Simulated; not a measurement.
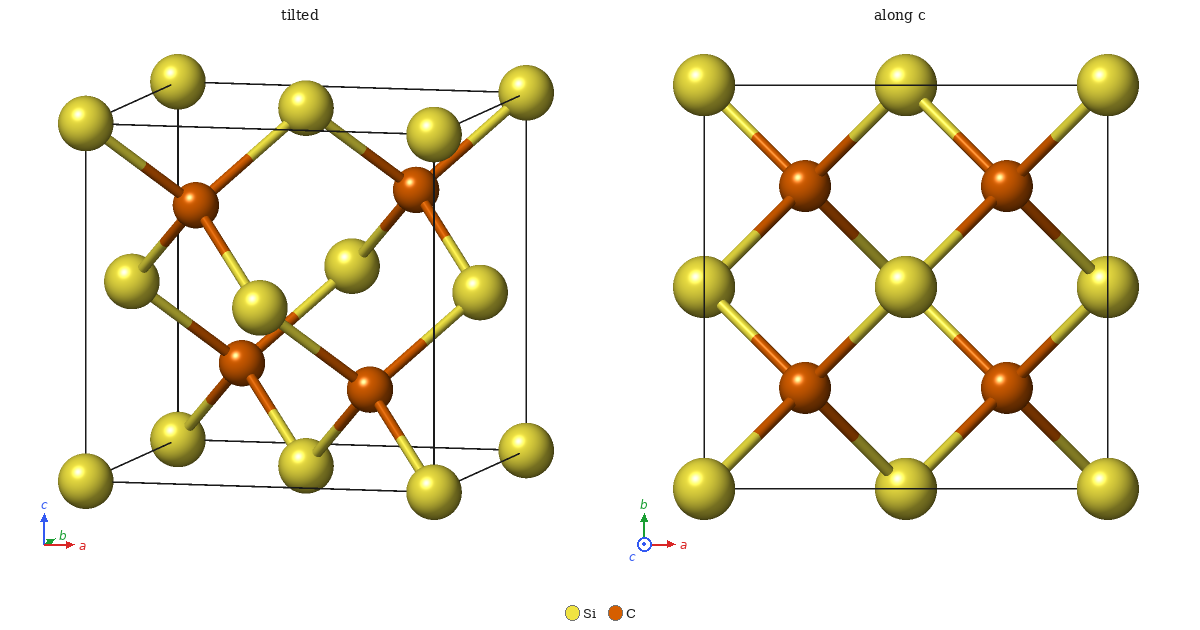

View slightly off an axis and along the c axis, drawn as a ball-and-stick model. Lines trace the edges of the conventional unit cell.

SiC, zinc blende (sphalerite type), space group F-43m (No. 216), a = 4.380 Å, b = 4.380 Å, c = 4.380 Å, α = 90.00°, β = 90.00°, γ = 90.00°. The cell started as a structure as deposited in the Crystallography Open Database. Earlier steps of the study may have refined or changed the cell and positions. The program was used for an electronic-structure calculation on it.

This one geometry was computed with an electronic-structure code (DFT, plane waves, PAW) at three levels of theory: r2SCAN, LDA and PBE.

> Which level gives the highest pressure at this volume, and what does that say about its equilibrium volume?

Highest: PBE (0.0 GPa), which points to the largest equilibrium volume. Lowest, with the smallest volume: LDA (-7.5 GPa). Levels within 0.5 GPa of each other can't be told apart.

> How does the band gap change with the level of theory?

LDA: a gap of 1.33 eV, indirect; PBE: a gap of 1.37 eV, indirect; r2SCAN: a gap of 1.72 eV, indirect.

> Collect the results in a table.

| level | cutoff (eV) | k-mesh of the run's cell | gap (eV) | pressure (GPa) |
| --- | --- | --- | --- | --- |
| r2SCAN | 500 | 10×10×10 | 1.72 | -3.5 |
| LDA | 420 | 10×10×10 | 1.33 | -7.5 |
| PBE | 420 | 10×10×10 | 1.37 | 0.0 |

Gaps are taken on the k-mesh or band path of each run.

Wall-clock times with 2 atoms in the input: LDA single point, 16 s on one thread of Arm Neoverse V2; PBE single point, 17 s on one thread of Intel Xeon 6975P-C (Granite Rapids); r2SCAN single point, 21 s on one thread of Arm Neoverse V2. Each time covers all that its run computed. The hosts were shared, so the times are rough. The program was a development build.
